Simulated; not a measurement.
**Run report: RbScS₂, band-structure calculation**

- system: RbScS₂ (P-1, 4 atoms in the cell)
- method: DFT, PBE, plane waves, PAW, no spin polarisation

The structure derives from an entry of the Crystallography Open Database. The geometry comes from this level: r2SCAN (a point of a series of strains). It belongs to a series of runs on one base structure; here: shear_xy strain -1.3%.

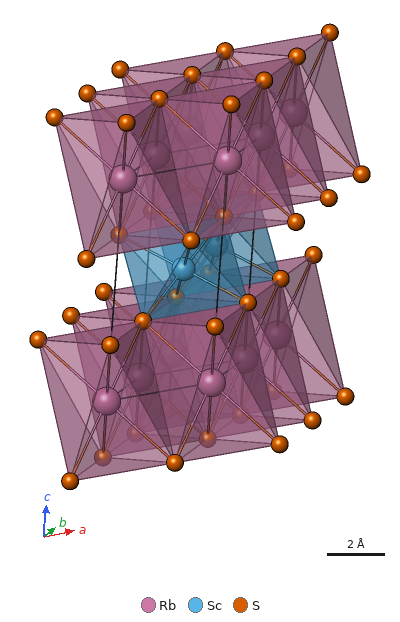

Fig. 1: The structure as given in the input (polyhedral view of the reduced cell, repeated 1 × 2 × 1, seen slightly off an axis; polyhedra are completed across the faces of the cell).

The input
```yaml
crystal:
  lattice:
    - [1.9184715791, 1.0995430872, 7.5841335575]
    - [-1.9324786663, 1.1238040737, 7.5841335575]
    - [0.0140070871, -2.2233471608, 7.5841335575]
  atoms:
    - { symbol: Rb, position: [0.0, 0.0, 0.0] }
    - { symbol: Sc, position: [0.5, 0.5, 0.5] }
    - { symbol: S, position: [0.227776743, 0.227776743, 0.227776743] }
    - { symbol: S, position: [0.772223257, 0.772223257, 0.772223257] }
kpoints:
  mp_grid: { grid: [8, 8, 8] }
  band_path:
    path:
      - [0.0, 0.0, 0.0]
      - [0.5, 0.5, 0.5]
      - [0.8190097604, 0.1809902396, 0.5]
      - [0.5, -0.1809902396, 0.1809902396]
      - [0.5, 0.0, 0.0]
      - [0.3404951198, -0.3404951198, 0.0]
      - [0.6595048802, 0.0, 0.3404951198]
      - [0.5, 0.0, 0.5]
      - [0.0, 0.5, 0.5]
    npoints: 1
hamiltonian:
  xc: pbe
scf:
  occupations: { method: fermi_dirac, width: 0.02 }
  n_extra_bands: 5
output:
  forces: true
  stress: true
  eigenvalues: true
```

Launch command:
```bash
dft run input.yaml --threads 4 --pin off --max-ram 4608MiB --backend cpu --events-out ev --progress --plain --runs-dir out
```

Log
```
basis.fft_grid_basis auto: the FFT boxes are laid along the combinations [[1, 0, -1], [-1, 1, 0], [1, 0, 0]] of the cell's own vectors, 3.830, 3.851 and 7.900 Å long. The dense box has 27×27×54 points. Along the cell's own vectors, as sized, it would have 54×54×54, 4.00 times as many. basis.fft_grid_basis: typed keeps the cell's own vectors: state it where this run's energies or levels are differenced outside the engine with another run's, or held beside a run that keeps those vectors.
scf.n_extra_bands = 5 over 16 filled bands (N_el = 32.0): the run solves 21 bands
Engine: dft, aarch64-unknown-linux-gnu
Pseudopotentials: kind: paw
Pseudopotential: Rb, paw, valence charge 9, recommended cutoff 420 eV (normal), Rb.paw
Pseudopotential: Sc, paw, valence charge 11, recommended cutoff 420 eV (normal), Sc.paw
Pseudopotential: S, paw, valence charge 6, recommended cutoff 420 eV (normal), S.paw
Functional definition: PBE
  parameter kappa = 0.804
  parameter beta = 0.06672455060314922
  exchange = pbe_x(kappa = kappa, mu = beta*pi^2/3)
  correlation = pbe_c(beta = beta)
Crystal: 4 atoms, lattice volume = 97.399 Å³
Basis set: ecut = 420 eV, 1919 PW (Γ), FFT grids on a1−a3, −a1+a2, a1, exchange–correlation on 54×54×108 points (8 copies of the dense FFT grid, shifted against one another)
Bands: 21, of which v1, the nominal top of the filled ones, is band 16 counted from 1 (15 counted from 0)
Symmetry: 2 space group operations
Space group: P-1 (ITA 2), of the structure as read, at distance tolerance 4.6e-5 Å
k-points: 260 of 512
Non-local potential: Rb, projectors of the file, l = 0: 3, l = 1: 2, l = 2: 2
Non-local potential: Sc, projectors of the file, l = 0: 3, l = 1: 2, l = 2: 3, l = 3: 1
Non-local potential: S, projectors of the file, l = 0: 2, l = 1: 2, l = 2: 2
PAW form: soft (Blöchl's): semilocal exchange-correlation on the pseudo side does not see the compensation charge
PAW one-centre angular grid: Rb, 110 points (default); XC on 64 Gauss nodes
PAW one-centre angular grid: Sc, 590 points (default); XC on 64 Gauss nodes
PAW one-centre angular grid: S, 110 points (default); XC on 64 Gauss nodes
Initial density: superposition of atomic densities (neutral atoms: chi_scale 0, normalization atom), corrected by the library's trained network
Initial wavefunctions: pseudopotential atomic-orbital guess
Functional: x = pbe(κ = 0.804, μ = 0.2195149727645171), c = pbe(β = 0.06672455060314922)
SCF iter   1: F=—  HF=-7214.191739 eV  |F-HF|=—  |Δ(HF+E_count)|=         —  Δρ=7.88e-4  dr2=9.86e-4  ethr=1.77e-3  ⟨swp⟩=6.6  Hψ=29842  notcnv=0
preconditioner: auto → Resta (q_TF=auto, 2.266 Å⁻¹)  ε∞=4.6  [insulator: Δε(μ)=1.717 eV  Ē_g=9.303 eV  σ=0.020 eV  W_gap=1.00  n_scr=22 (ndim 8)  ℏωp=17.6 eV  f_vac=0.016  D(μ)=0.00/eV (n_scr^D=0)  ε∞_Penn≈4.6]
SCF iter   2: F=—  HF=-7214.191413 eV  |F-HF|=—  |Δ(HF+E_count)|=   3.26e-4  Δρ=3.00e-4  dr2=6.67e-5  ethr=3.08e-6  ⟨swp⟩=2.1  Hψ=11448  notcnv=0  defer=258
SCF iter   3: F=—  HF=-7214.191503 eV  |F-HF|=—  |Δ(HF+E_count)|=   8.97e-5  Δρ=1.65e-4  dr2=1.71e-5  ethr=2.09e-7  ⟨swp⟩=2.2  Hψ=7550  notcnv=0  defer=258
SCF iter   4: F=—  HF=-7214.191545 eV  |F-HF|=—  |Δ(HF+E_count)|=   4.22e-5  Δρ=3.62e-5  dr2=1.13e-6  ethr=5.35e-8  ⟨swp⟩=2.0  Hψ=8058  notcnv=0  defer=258
iter 5 did not close the SCF: its close was put off for the readings that it lacked (scf_convergence_deferred on its scf_iter line)
SCF iter   5: F=-7214.191547 eV  HF=-7214.191547 eV  |F-HF|=4.53e-8  |Δ(HF+E_count)|=   1.91e-6  Δρ=5.82e-6  dr2=5.34e-8  ethr=3.52e-9  ⟨swp⟩=2.0  Hψ=8070  notcnv=0  defer=258
SCF iter   6: F=-7214.191547 eV  HF=-7214.191547 eV  |F-HF|=1.91e-9  |Δ(HF+E_count)|=   5.89e-8  Δρ=1.16e-6  dr2=2.47e-9  ethr=1.67e-10  ⟨swp⟩=6.3  Hψ=23665  notcnv=0
SCF 1 converged in 6 iterations: F = -7214.191547 eV  dr2 = 2.47e-9
  greatest PAW one-centre occupation: 0.998 electrons in one spin orbital (limit 2), on the Sc atom at site 1 (counted from 0), in its partial waves of l = 0
```

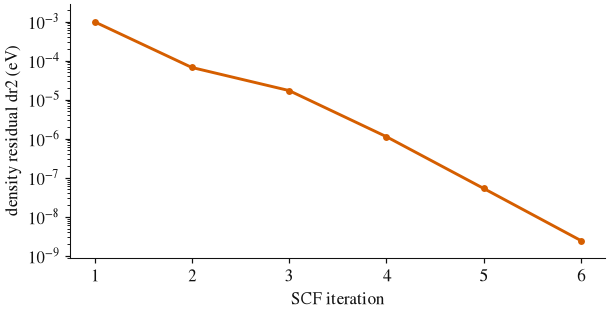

Fig. 2: Convergence of the self-consistent field: density residual dr2 against the SCF iteration. The residual falls at every step.

```
NSCF: frozen V_eff on 9 k-points
SCF converged after 6 iterations
Free energy (F): -7214.191547 eV
Harris-Foulkes:  -7214.191547 eV  (|F-HF|=1.91e-9)
Internal energy: -7214.191547 eV  (E = F + TS)
E sigma→0 (E₀):  -7214.191547 eV
Fermi energy:    7.184849 eV
--- Per-component energies (eV) ---
  E_band       = -243.449618
  E_kinetic    = 670.198154
  E_local      = -1793.516339  (includes V_loc(G=0)·N_el)
  E_nonlocal   = 309.491267
  E_hartree    = 588.415510
  E_xc         = -432.543237
  E_vxc        = -445.416730  (∫ρ·V_xc dr)
  E_paw        = -4772.923436  (= ΣΔE_a)
  E_vpaw       = -161.037787  (= ΣTr[D̂ρ^β])
  E_aug_tail   = 0.000012  (compensation charges beyond the density's cutoff)
  E_ewald      = -1783.313478
  E_smearing   = -0.000000  (= −TS)
  E_closure    = 0.000000  (closes the sum)
  Σ components = -7214.191547   (vs F -7214.191547, Δ=0.00e0)
--- Forces (eV/Å), atoms counted from 1 ---
  atom   1  Rb     0.00000000     0.00000000     0.00000000
  atom   2  Sc     0.00000000     0.00000000     0.00000000
  atom   3  S      0.00500717     0.00072147     0.02233634
  atom   4  S     -0.00500717    -0.00072147    -0.02233634
  max |Σ_I F_I| component: 0.00e0 eV/Å
--- Stress (GPa, compression-positive) ---
        0.684476       0.413841       0.137440
        0.413841       0.687223       0.004811
        0.137440       0.004811       0.502978
  P = ⅓ Tr σ = 0.6249 GPa (6.249 kbar)
--- Band table (eV; the first three rows and the last of 260) ---
  k-point 0: bands = ["-42.7393", "-21.3600", "-21.2932", "-21.2911", "-20.0307", "-5.5900", "-5.2770", "-3.8411", "-3.8285", "-3.4012", "2.9964", "4.5450", "4.5901", "5.9610", "6.2678", "6.3197", "8.7456", "8.7920", "8.8760", "9.8283", "10.6404"]
  k-point 1: bands = ["-42.7386", "-21.3578", "-21.3033", "-21.2944", "-20.0179", "-5.5130", "-5.2044", "-3.9456", "-3.8639", "-3.4546", "3.1793", "4.3298", "4.6057", "5.5713", "5.9836", "6.0581", "8.7528", "9.0232", "9.1197", "10.1466", "10.5009"]
  k-point 2: bands = ["-42.7368", "-21.3526", "-21.3296", "-21.3002", "-19.9868", "-5.3115", "-5.0602", "-4.1525", "-3.9325", "-3.5863", "3.5126", "3.9001", "4.5074", "4.6949", "5.6251", "5.8085", "8.5857", "9.4193", "9.5674", "10.1358", "10.7011"]
  k-point 259: bands = ["-42.7393", "-21.3601", "-21.2932", "-21.2911", "-20.0305", "-5.8811", "-4.7048", "-3.8412", "-3.8286", "-3.7471", "3.5122", "4.5776", "4.6222", "5.0837", "6.1825", "6.2358", "8.7635", "8.8087", "9.2504", "10.0795", "10.9056"]
```

File bands.tsv
```
# k_distance	band_0	band_1	band_2	band_3	band_4	band_5	band_6	band_7	band_8	band_9	band_10	band_11	band_12	band_13	band_14	band_15	band_16	band_17	band_18	band_19	band_20
# fermi_ev = 7.184849
# lock_threshold_ev = 1e-6
# [0, 0, 0] at k_distance = 0.000000
# [0.5, 0.5, 0.5] at k_distance = 0.414232
# [0.8190097604, 0.1809902396, 0.5] at k_distance = 1.455283
# [0.5, -0.1809902396, 0.1809902396] at k_distance = 1.742937
# [0.5, 0, 0] at k_distance = 2.330346
# [0.3404951198, -0.3404951198, 0] at k_distance = 2.900119
# [0.6595048802, 0, 0.3404951198] at k_distance = 3.179257
# [0.5, 0, 0.5] at k_distance = 3.702615
# [0, 0.5, 0.5] at k_distance = 5.334305
# levels_relative_to = fermi_ev
# free_energy_ev = -7214.191547
# largest_residual_norms_ev = 1.001e-3 5.701e-4 4.113e-4 4.592e-4 1.022e-3 9.347e-4 1.134e-3 1.337e-3 1.177e-3 1.573e-3 1.896e-3 9.986e-4 1.295e-3 1.641e-3 1.725e-3 1.745e-3 1.453e-3 1.494e-3 1.568e-3 1.879e-3 1.795e-3
0.000000	-49.924156	-28.544874	-28.478025	-28.475930	-27.215517	-12.774813	-12.461849	-11.025949	-11.013306	-10.586089	-4.188429	-2.639848	-2.594713	-1.223812	-0.917055	-0.865162	1.560752	1.607145	1.691162	2.643415	3.455545
0.414232	-49.924153	-28.544994	-28.478023	-28.475923	-27.215304	-13.065906	-11.889678	-11.026069	-11.013427	-10.931907	-3.672696	-2.607206	-2.562678	-2.101169	-1.002301	-0.949088	1.578656	1.623828	2.065590	2.894635	3.720789
1.455283	-49.918497	-28.533841	-28.525258	-28.524792	-27.116284	-12.134709	-12.078240	-11.317454	-11.306834	-11.139216	-3.677297	-3.643172	-3.433872	-2.514827	-2.299250	-2.249480	1.806923	2.370332	2.426746	3.508598	3.640284
1.742937	-49.918516	-28.531851	-28.528747	-28.523075	-27.116573	-12.127855	-12.086225	-11.325058	-11.300481	-11.137190	-3.672527	-3.641835	-3.437689	-2.513609	-2.305604	-2.242777	1.812675	2.383040	2.407996	3.491475	3.657508
2.330346	-49.918922	-28.553802	-28.527615	-28.495105	-27.124514	-12.403015	-11.846049	-11.449377	-11.225682	-11.035989	-4.219182	-3.712033	-2.389490	-2.330265	-2.312663	-2.070636	1.179764	2.496948	2.555349	3.170078	3.819254
2.900119	-49.918483	-28.531058	-28.529928	-28.523096	-27.116054	-12.124797	-12.086761	-11.318132	-11.301484	-11.145339	-3.686705	-3.628356	-3.439420	-2.520846	-2.316202	-2.236897	1.812400	2.380053	2.425313	3.460787	3.659498
3.179257	-49.918494	-28.532202	-28.527309	-28.524451	-27.116215	-12.124216	-12.087691	-11.315723	-11.305493	-11.143588	-3.681838	-3.629016	-3.442428	-2.524405	-2.293434	-2.255793	1.816078	2.392804	2.409035	3.447574	3.675403
3.702615	-49.919299	-28.550878	-28.530023	-28.491669	-27.129792	-12.382168	-11.921450	-11.470925	-11.197103	-10.983038	-4.483039	-3.443140	-2.645133	-2.412191	-1.887229	-1.872204	0.875784	2.471974	2.533190	3.611231	3.639128
5.334305	-49.918925	-28.553794	-28.527605	-28.495113	-27.124555	-12.369882	-11.910450	-11.455986	-11.225542	-10.989750	-4.471485	-3.418328	-2.668219	-2.474216	-1.964239	-1.869367	0.869065	2.486531	2.549628	3.610746	3.626550
```

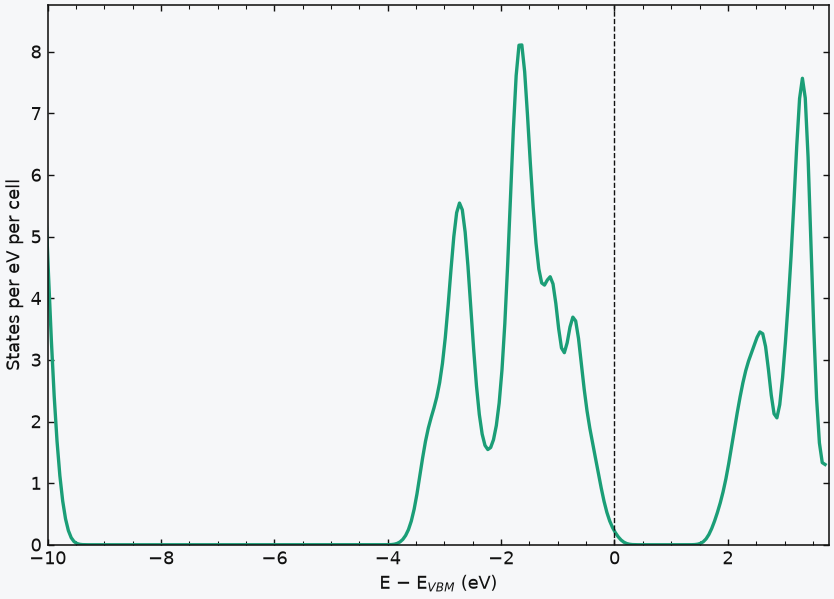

Fig. 3: Density of states (the curve is built from the levels of the k mesh with Gaussians 0.3 eV wide, which also blur the band edges), with energies from the valence-band top. There is a gap of 1.73 eV on the k-point mesh. Small ripples come from the finite k-point mesh.

Results in brief

| quantity | value |
| --- | --- |
| outcome | converged |
| space group (tolerance 0.01 Å) | P-1 (2) |
| electrons treated | 32 |
| free energy | −7214.1915 eV |
| Fermi energy | 7.185 eV |
| gap on the k-point mesh | 1.73 eV |
| pressure | 0.62 GPa |
| largest force (length of the vector) | 0.023 eV/Å |
| hardware | 4 threads of Arm Neoverse V2, 24 GiB of memory available, shared host |
| wall time | 6.6 s (CPU time 25 s) |
| peak memory | 0.69 GiB |
